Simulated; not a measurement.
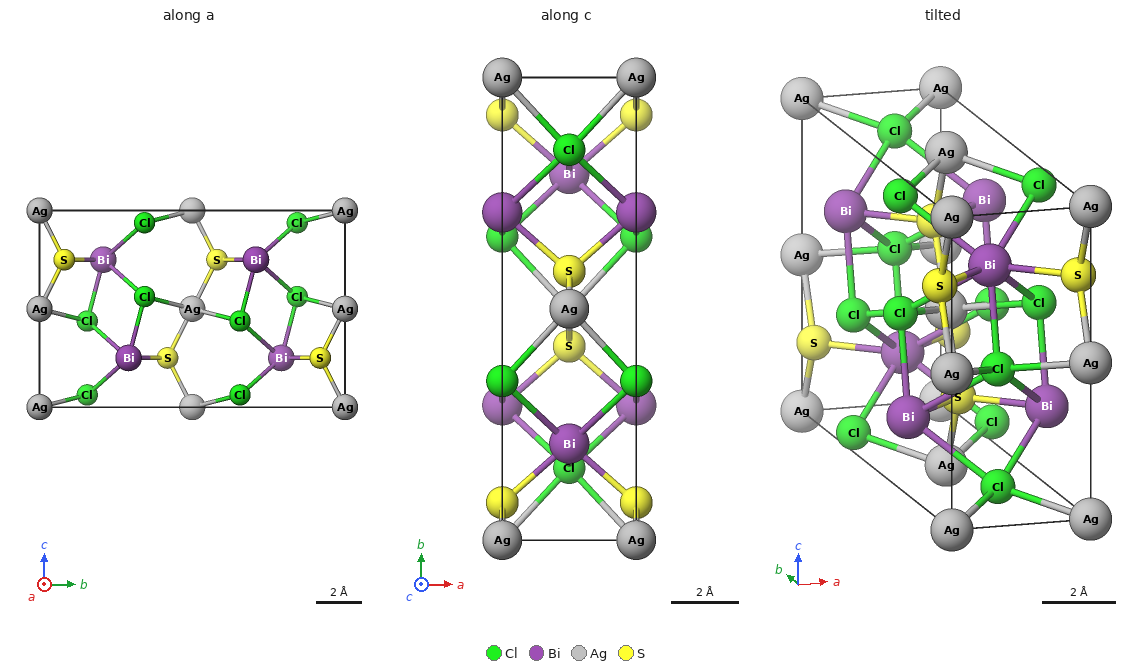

Ball-and-stick representation of a periodic structure, projected along the a axis, along the c axis and slightly off an axis. The frame is the conventional unit cell; atoms at its boundary are shown with their periodic copies. Cell: a = 4.018 Å, b = 13.875 Å, c = 8.929 Å, α = 90.00°, β = 90.00°, γ = 90.00°.

This is AgBiSCl$_{2}$. The symmetry is that of Cmcm (No. 63), on a base-centred orthorhombic lattice. The cell comprises 4 formula units: 4 Ag, 4 Bi, 4 S, 8 Cl. Coordination numbers (contacts within bonding distance): Ag 6, Bi 8, S 4 and Cl 5.

The geometry is that of a structure as deposited in the Crystallography Open Database, scaled to 103.6 % of the listed volume, without relaxation. It was run through an electronic-structure code as a DFT input.

The run behind this (10 atoms in its input) needed 64 s on one thread (processor not recorded). The program was a development build.
